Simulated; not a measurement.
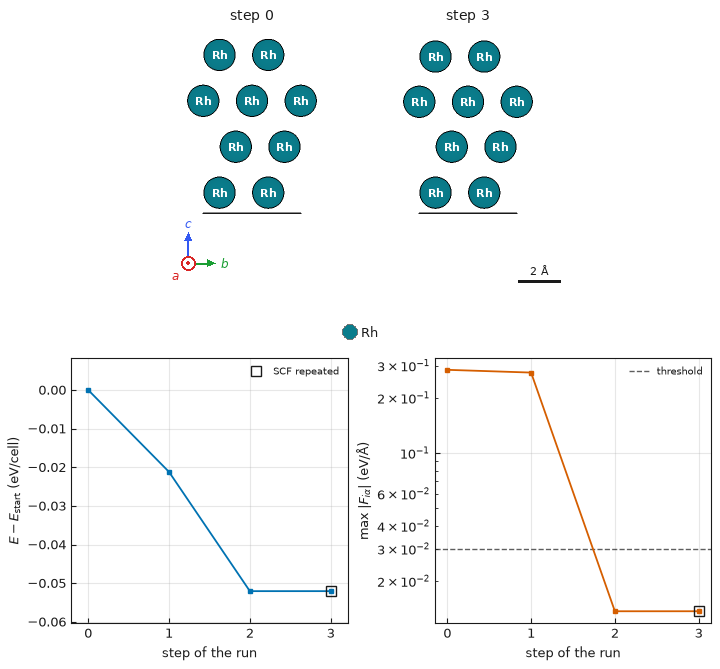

First and last geometry of a constrained relaxation of a slab of composition Rh (cut from the Fm-3m phase), with the history of the run. Style: spheres-only. Shown: the cell of the calculation, outlined in the plane, without the vacuum, along the a axis.

Case: clean slab, lower half held. The slab is the (1 1 1) face of Rh. 8 atoms are held fixed.

All numbers below come from DFT PBE, scalar-relativistic, plane waves, PAW. Set-up: plane-wave cutoff 420 eV; k-point mesh 6 × 6 × 1; occupations gaussian; smearing width 0.1 eV; no spin polarisation; dipole correction; atoms relaxed in a fixed cell; force threshold 0.03 eV/Å; at most 70 steps.

What do the curves and the structures tell?

Answer. It converged. The largest moves, 0.081 Å, are those of Rh atoms. The cell doesn't change. Near-neighbour distances that change, for instance: Rh–Rh 2.708 → 2.670 Å. After 2 accepted moves (3 points after the start) the energy has fallen by 52.1 meV per cell of the calculation. The largest force component left free by the constraints goes from 0.28 to 0.014 eV/Å. 1 step only repeated the SCF at the same geometry. Cost: 92 s on 4 threads of Intel(R) Xeon(R) Platinum 8488C (Sapphire Rapids), with other jobs on the host, peak memory 2.2 GiB.
